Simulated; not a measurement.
Take the following structure.

```
CELL_PARAMETERS angstrom
4.82754 2.78718 5.24311
-4.82754 2.78718 5.24311
0.00000 -5.57436 5.24311
ATOMIC_POSITIONS crystal
Ge 0.38849 0.38849 0.72182
Ga 0.39105 0.72311 0.38673
Ga 0.72311 0.05340 0.72439
Ga 0.39105 0.05340 0.05645
Ga 0.72311 0.39105 0.38673
Ga 0.05340 0.72311 0.72439
Ga 0.72229 0.72229 0.05563
Ga 0.05537 0.05537 0.38871
Ga 0.05340 0.39105 0.05645
Ga 0.44276 0.77932 0.77609
Ga 0.44229 0.11004 0.44337
Ga 0.77932 0.44276 0.77609
Ga 0.44276 0.44276 0.11266
Ga 0.77812 0.77812 0.44368
Ga 0.11004 0.11004 0.77562
Ga 0.77812 0.11034 0.11145
Ga 0.11004 0.44229 0.44337
Ga 0.11034 0.77812 0.11145
N 0.50995 0.50995 0.84329
N 0.51470 0.84800 0.51406
N 0.84800 0.18073 0.84803
N 0.51470 0.18073 0.18133
N 0.84800 0.51470 0.51406
N 0.18073 0.84800 0.84803
N 0.84748 0.84748 0.18081
N 0.18091 0.18091 0.51424
N 0.18073 0.51470 0.18133
N 0.24116 0.56426 0.57450
N 0.23643 0.90332 0.23666
N 0.56426 0.24116 0.57450
N 0.24116 0.24116 0.89759
N 0.56924 0.56924 0.23493
N 0.90332 0.90332 0.56976
N 0.56924 0.90160 0.90258
N 0.90332 0.23643 0.23666
N 0.90160 0.56924 0.90258
```

### Work out the structure from the coordinates.

The compound is Ga₁₇GeN₁₈. Space group R3m (No. 160), lattice rhombohedral (trigonal R). The cell has 36 atoms, namely 17 Ga, 1 Ge, 18 N. The polyhedra are GaN4 tetrahedra and GeN4 tetrahedra; they share corners. The Ge atoms are each bonded to four N in a tetrahedral arrangement at 1.91 Å. Ga is linked to four N in a tetrahedral arrangement at 1.96 to 2.02 Å. Counting atoms within bonding range gives coordination numbers of N 4. The bonds build a three-dimensional framework.

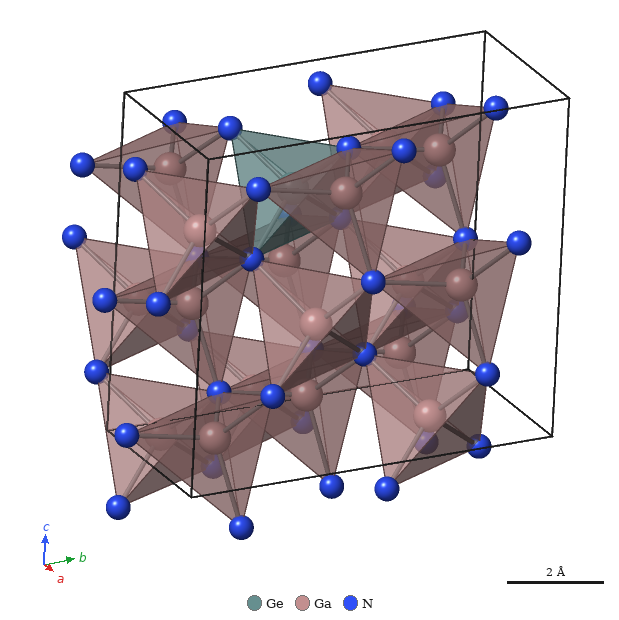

Shown here is a polyhedral view of the crystal, taken slightly off an axis. The simulation cell is drawn as a box. Some neighbours outside the box are added.

The starting point was a structure listed in the Materials Project, repeated into a supercell with a point defect put in. The atoms were relaxed in a fixed cell with DFT PBE, scalar-relativistic, plane waves, PAW.

Time and hardware: the PBE relaxation behind this (36 atoms in its input) needed 18 s of wall time on 8 threads of Arm Neoverse V1, with a peak memory of 1.2 GiB. Command: `dft run input.yaml --threads 8 --pin off --max-ram 16384MiB --backend cpu --events-out ev --progress --plain --runs-dir out`. The host was shared, so the time is rough. The program was a development build.
